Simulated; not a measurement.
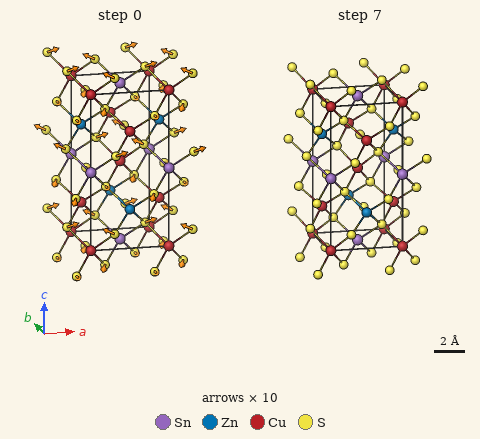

The structure of a crystal of ZnCu$_{2}$SnS$_{4}$ (set up in I-4) before (left) and after (right) a relaxation, at one scale. The orange arrows give the displacements (the part carried along by the change of the cell is left out), 10 times their true length.

A ball-and-stick model of the conventional cell (2 times the calculation's cell), seen slightly off an axis. Lengths and directions refer to the drawn axes.

The run lets cell and atoms move.

Level of theory: Kohn-Sham DFT of a periodic cell, PBEsol, built-in PAW.

Input file:
```yaml
crystal:
  lattice:
    - [-2.7171, 2.7171, 5.4248]
    - [2.7171, -2.7171, 5.4248]
    - [2.7171, 2.7171, -5.4248]
  atoms:
    - { symbol: Sn, position: [0.5, 0.5, 0.0] }
    - { symbol: Zn, position: [0.25, 0.75, 0.5] }
    - { symbol: Cu, position: [0.75, 0.25, 0.5] }
    - { symbol: Cu, position: [0.0, 0.0, 0.0] }
    - { symbol: S, position: [0.62799, 0.62839, 0.5128] }
    - { symbol: S, position: [0.88481, 0.37201, 0.0004] }
    - { symbol: S, position: [0.11559, 0.11519, 0.4872] }
    - { symbol: S, position: [0.37161, 0.88441, 0.9996] }
hamiltonian:
  xc: pbesol
  pseudopotentials: { kind: paw }
kpoints:
  mp_grid: { grid: [7, 7, 7] }
scf:
  occupations: { method: fermi_dirac, width: 0.05 }
output:
  forces: true
  stress: true
  eigenvalues: true
relax:
  f_tol: 0.01
  max_steps: 40
  cell: { stress_tol: 0.05, p_target: 30.0 }
```

Run as
```bash
dft run input.yaml --threads 4 --pin off --max-ram 11264MiB --backend cpu --events-out ev --progress --plain --runs-dir out
```

Question: Describe what moved and what it gained.

Answer: The largest moves relative to the cell, 0.094 Å, are those of S atoms. Cu and Sn and Zn stay in place. The volume changes by −22.3 %, with a = b 5.434 → 4.985 Å (−8.3 %), c 10.850 → 10.022 Å (−7.6 %). Near-neighbour distances that change, for instance: Cu–S 2.332 → 2.102 Å, S–Zn 2.331 → 2.153 Å, S–Sn 2.412 → 2.304 Å. Bond angles that change, for instance: S–Cu–S 106.8° → 102.2°, Cu–S–Cu 110.7° → 114.4°, Sn–S–Zn 108.1° → 104.9°. The space group stays I-4 (No. 82). Over 6 accepted moves (7 points after the start) the energy rises by 2.205 eV per cell of the calculation. With the target pressure of 30 GPa, the enthalpy E + pV changes by −4.478 eV per cell of the calculation. The largest force component goes from 0.6 to 0.0025 eV/Å. Pressure: −1.66 GPa at the start and 29.96 GPa at the end. At 1 point the geometry stayed and the basis and grid were re-selected for the new cell (energy shift of 10.7 meV per cell of the calculation at most each time).

The PBEsol cell relaxation behind this (8 atoms in its input) took 2.4 min on 4 threads of Arm Neoverse V1, with a peak memory of 0.77 GiB. The host was shared with other jobs. The program was a development build.
